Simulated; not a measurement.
The coordinates of a crystal:

```
CELL_PARAMETERS angstrom
4.88970 0.00000 0.00000
0.00000 4.88970 0.00000
0.00000 0.00000 4.88970
ATOMIC_POSITIONS crystal
Si 0.50000 0.50000 0.50000
Si 0.00000 0.00000 0.00000
Mo 0.00000 0.50000 0.25000
Mo 0.00000 0.50000 0.75000
Mo 0.50000 0.75000 0.00000
Mo 0.50000 0.25000 0.00000
Mo 0.75000 0.00000 0.50000
Mo 0.25000 0.00000 0.50000
```

What does this file describe?

Composition: SiMo3. Space group Pm-3n (No. 223), lattice primitive cubic. It adopts the structure known as Cr₃Si (A15) type. There are 8 atoms in the cell: 2 Si, 6 Mo. Si is linked to twelve Mo at 2.73 Å. Each Mo atom is coordinated by four Si and two Mo (2.73 Å to Si, 2.44 Å to Mo). Some metal-metal contacts may not be counted. The bonds build a three-dimensional framework.

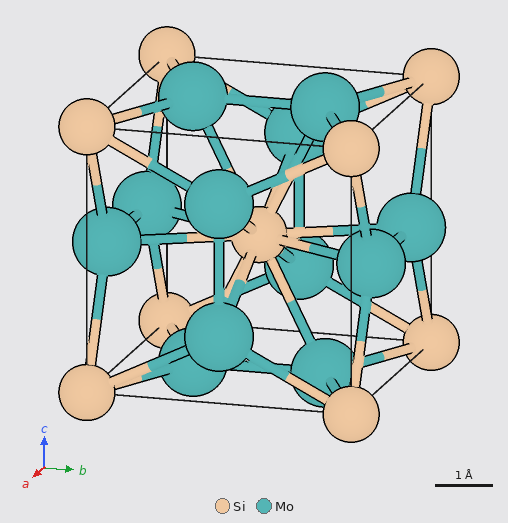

The crystal in a ball-and-stick representation, seen slightly off an axis. Lines trace the edges of the conventional unit cell.

Origin of the cell: a structure listed in the Materials Project. Earlier steps of the study may have refined or changed the cell and positions. A calculation with the program used it as input.

Timing: the PBE single point behind this (8 atoms in its input) took 2.4 s on one thread of Intel Xeon 6975P-C (Granite Rapids), with a peak memory of 0.41 GiB. Launch command: `dft run input.yaml --threads 1 --pin off --max-ram 2560MiB --backend cpu --events-out ev --progress --plain --runs-dir out`. The host was shared, and the program was a development build.
